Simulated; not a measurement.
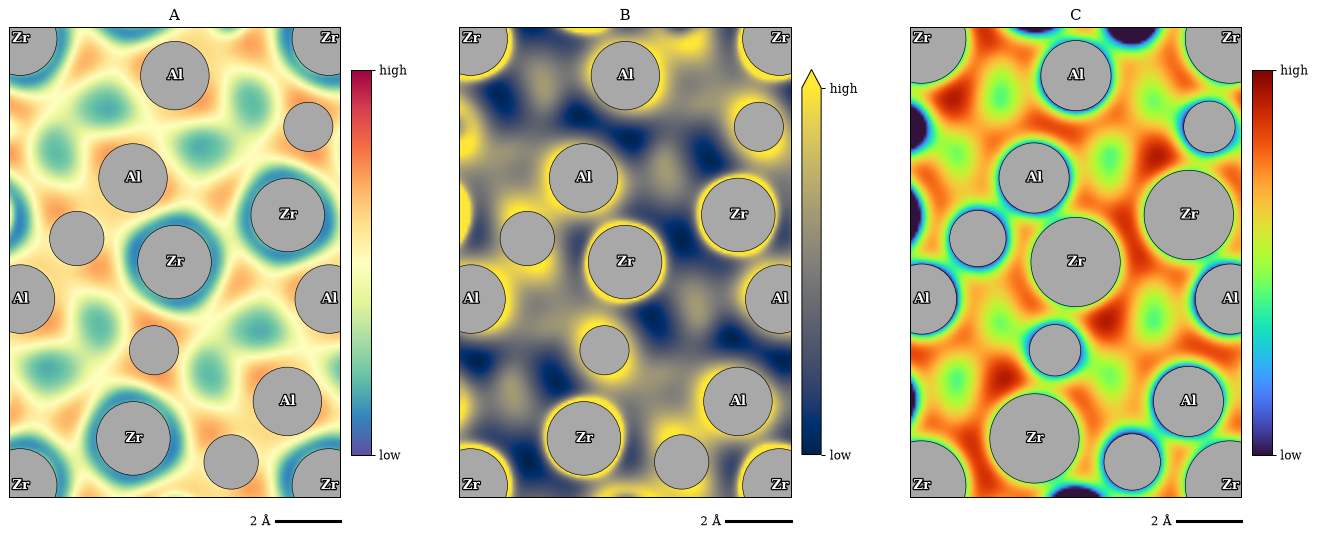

Zr2Al3: 3 fields on the (001) plane of the conventional cell, with unlabelled colour scales. Grey discs cover the atomic cores.

Space group Fdd2; a structure from a database of computed crystals, not necessarily the ambient phase.

Method: DFT PBEsol, scalar-relativistic, plane waves, PAW.

```cif
data_structure
_symmetry_space_group_name_H-M 'P 1'
_symmetry_Int_Tables_number 1
_cell_length_a 9.5536
_cell_length_b 13.8288
_cell_length_c 5.5374
_cell_angle_alpha 90.000
_cell_angle_beta 90.000
_cell_angle_gamma 90.000
_cell_volume 731.58
loop_
_atom_site_label
_atom_site_type_symbol
_atom_site_fract_x
_atom_site_fract_y
_atom_site_fract_z
_atom_site_occupancy
Zr1 Zr 0.93335 0.69733 0.50535 1
Zr2 Zr 0.93335 0.19733 0.00535 1
Zr3 Zr 0.43335 0.69733 0.00535 1
Zr4 Zr 0.43335 0.19733 0.50535 1
Zr5 Zr 0.06665 0.80267 0.00535 1
Zr6 Zr 0.06665 0.30267 0.50535 1
Zr7 Zr 0.56665 0.80267 0.50535 1
Zr8 Zr 0.56665 0.30267 0.00535 1
Zr9 Zr 0.81665 0.94733 0.25535 1
Zr10 Zr 0.81665 0.44733 0.75535 1
Zr11 Zr 0.31665 0.94733 0.75535 1
Zr12 Zr 0.31665 0.44733 0.25535 1
Zr13 Zr 0.18335 0.55267 0.75535 1
Zr14 Zr 0.18335 0.05267 0.25535 1
Zr15 Zr 0.68335 0.55267 0.25535 1
Zr16 Zr 0.68335 0.05267 0.75535 1
Al1 Al 0.00000 0.50000 0.37194 1
Al2 Al 0.00000 0.00000 0.87194 1
Al3 Al 0.50000 0.50000 0.87194 1
Al4 Al 0.50000 0.00000 0.37194 1
Al5 Al 0.75000 0.75000 0.12194 1
Al6 Al 0.75000 0.25000 0.62194 1
Al7 Al 0.25000 0.75000 0.62194 1
Al8 Al 0.25000 0.25000 0.12194 1
Al9 Al 0.93221 0.61452 0.99615 1
Al10 Al 0.93221 0.11452 0.49615 1
Al11 Al 0.43221 0.61452 0.49615 1
Al12 Al 0.43221 0.11452 0.99615 1
Al13 Al 0.06779 0.88548 0.49615 1
Al14 Al 0.06779 0.38548 0.99615 1
Al15 Al 0.56779 0.88548 0.99615 1
Al16 Al 0.56779 0.38548 0.49615 1
Al17 Al 0.31779 0.86452 0.24615 1
Al18 Al 0.31779 0.36452 0.74615 1
Al19 Al 0.81779 0.86452 0.74615 1
Al20 Al 0.81779 0.36452 0.24615 1
Al21 Al 0.18221 0.63548 0.24615 1
Al22 Al 0.18221 0.13548 0.74615 1
Al23 Al 0.68221 0.63548 0.74615 1
Al24 Al 0.68221 0.13548 0.24615 1
```

### The panels show electron localisation function, electrostatic potential energy of an electron and valence pseudo-density in some order. Assign them.

Panel A: electron localisation function. Panel B: valence pseudo-density. Panel C: electrostatic potential energy of an electron (low next to the atoms, rising into the space between them).

Cost: the PBEsol single point behind this (20 atoms in its input) took 2 min of wall time on 2 threads of Intel Xeon at 2.8 GHz (Skylake/Cascade Lake), with a peak memory of 1.8 GiB. Command: `dft run input.yaml --threads 2 --pin off --max-ram 5120MiB --backend cpu --events-out ev --progress --plain --runs-dir out`. The host was shared, and the program was a development build.
